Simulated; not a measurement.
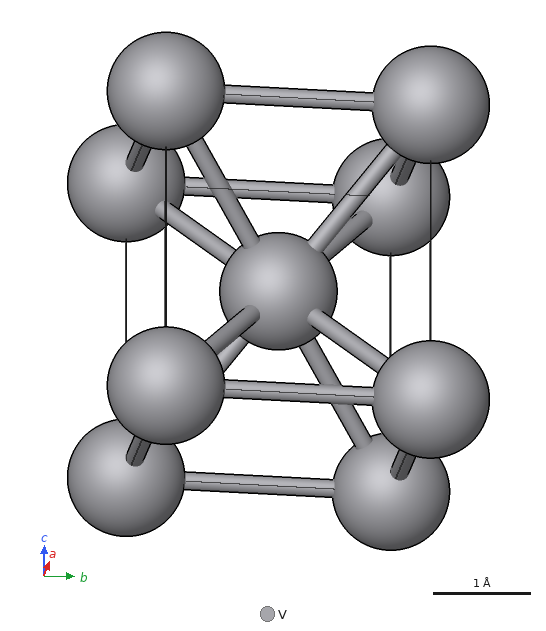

Drawn in the ball-and-stick manner and seen from a general direction. The lines enclose the conventional unit cell; boundary atoms appear with their images.

V, space group I4/mmm (No. 139), a = 2.78 Å, b = 2.78 Å, c = 3.27 Å, α = 90.00°, β = 90.00°, γ = 90.00°.

Theory: DFT PBEsol, scalar-relativistic, plane waves, PAW. Numerical settings: wavefunction cutoff 420 eV, k-points about 0.15 Å⁻¹ apart, Gaussian smearing of 0.15 eV, no spin polarisation.

**What is the electronic character?**

No gap: in this calculation bands cross the Fermi level.

**State the hydrostatic pressure.**

The computed pressure is 7.0 GPa (compressed: it would expand). The stress isn't hydrostatic: its largest component is 14.3 GPa in size.

Provenance: a measured structure from the Crystallography Open Database. The cell was then strained or its atoms displaced on purpose. The program was used for an electronic-structure calculation on it.

At this level of theory the cell isn't at rest (compressed, at 7 GPa), so its distances can differ from those at equilibrium, the more so the softer the solid.

The PBEsol single point behind this took 9.9 s of wall time on one thread (processor not recorded). The program was a development build.
